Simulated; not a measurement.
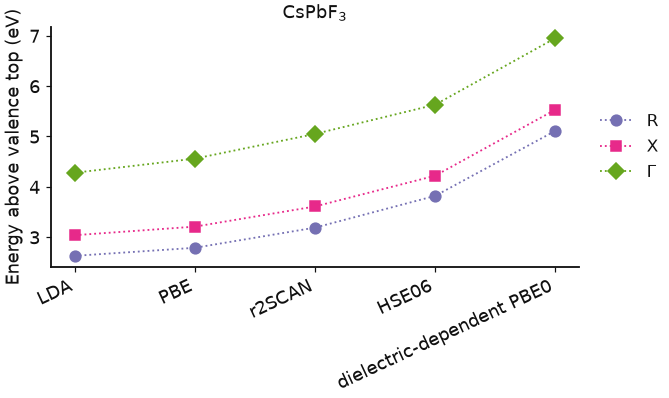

Lowest conduction level at each named k point, counted from the valence-band top at R, by several methods on one cell of cubic perovskite-type CsPbF₃, space group Pm-3m, 5 atoms in the cell, relaxed with r2SCAN; cubic a = 4.834 Å. All runs are without spin-orbit coupling and carry no moments.

Q: Does dielectric-dependent PBE0 shift these levels rigidly from PBE?

A: The shifts are +2.32 eV at R, +2.32 eV at X and +2.39 eV at Γ, and at points that aren't plotted +2.42 eV (M): over the named points that both runs hold, a spread of 0.10 eV on a mean of 2.36 eV, so one shift describes them well.

Q: How do the methods rank at R?

A: From low to high: LDA 2.63, PBE 2.79, r2SCAN 3.19, HSE06 3.82, dielectric-dependent PBE0 5.11 eV.

Q: Do the methods agree on which of these conduction levels is lowest?

A: Yes: all put it at R.

```csv
method,program,R (eV),X (eV),Γ (eV)
LDA,unnamed code,2.63,3.04,4.28
PBE,unnamed code,2.79,3.21,4.56
r2SCAN,unnamed code,3.19,3.61,5.05
HSE06,unnamed code,3.82,4.22,5.63
dielectric-dependent PBE0,unnamed code,5.11,5.53,6.95
```

Settings. LDA: built-in PAW set, 6×6×6 k mesh, 420 eV cutoff, fixed occupations. PBE: built-in PAW set, 6×6×6 k mesh, 420 eV cutoff, Fermi-Dirac smearing of 0.02 eV. r2SCAN: built-in PAW set, 6×6×6 k mesh, 500 eV cutoff, fixed occupations. HSE06: built-in PAW set, 4×4×4 k mesh, 420 eV cutoff, fixed occupations. dielectric-dependent PBE0: built-in PAW set, 4×4×4 k mesh, 420 eV cutoff, fixed occupations.

These are five of the 6 methods that were run on this cell. Spin-orbit coupling is left out, which matters for Pb. The cell comes from a database of computed structures, and whether it is the stable form of this composition wasn't checked. LDA, r2SCAN, HSE06 and dielectric-dependent PBE0: the PAW data sets were made with another functional.

Time and hardware: 5 timed runs behind this (inputs of 5 atoms) took 1.7 to 46 s of wall time each (median 3.8 s), on 2 threads of AMD EPYC 7R13 (Zen 3), plus one NVIDIA H100 GPU for 2 of the runs. Among them: LDA single point, 1.7 s on 2 threads; PBE band structure, 2.9 s on 2 threads; r2SCAN single point, 3.8 s on 2 threads; HSE06 single point, 24 s on one NVIDIA H100 GPU, with 2 threads. The times give a sense of scale, and aren't a controlled comparison. The hosts were shared, and the program was a development build.
